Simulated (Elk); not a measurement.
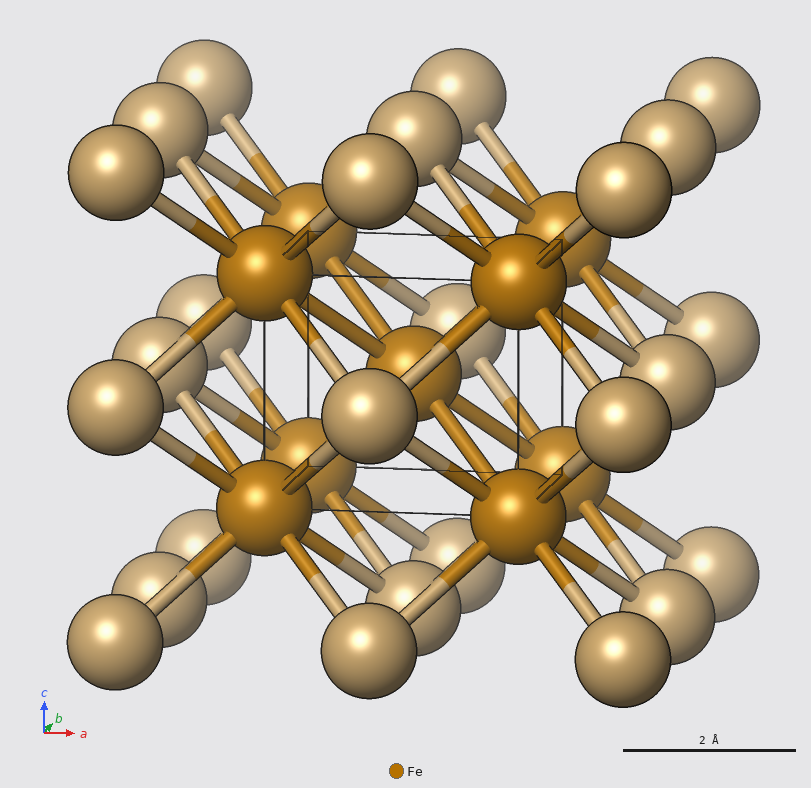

View slightly off an axis, drawn as a ball-and-stick model. Thin lines show the drawn cell (a repeat of the simulation cell), with boundary atoms drawn in all their periodic places. Bonded neighbours in the next cells are drawn too, in fainter colours.

The cell is given by a = 3.01 Å, b = 2.77 Å, c = 2.77 Å, α = 89.31°, β = 90.00°, γ = 90.00°.

> How many atoms are there in one cell?

2 (iron), counting shared atoms by their share.

> Which higher symmetry does the arrangement come close to?

Strictly the space group is Fmmm (No. 69, within 0.01 Å). It is a distorted form of a body-centred cubic structure, space group Im-3m (No. 229) within 0.45 Å: body-centred cubic (W type).

The cell started as a structure listed in the Materials Project. The cell was then strained or its atoms displaced on purpose. Elk was used for an electronic-structure calculation on it.

Time and hardware: the Elk run behind this took 5.2 min of wall time on one thread of Arm Neoverse N1. Command: `OMP_NUM_THREADS=1 elk`. The host was shared with other jobs, which can slow a run.
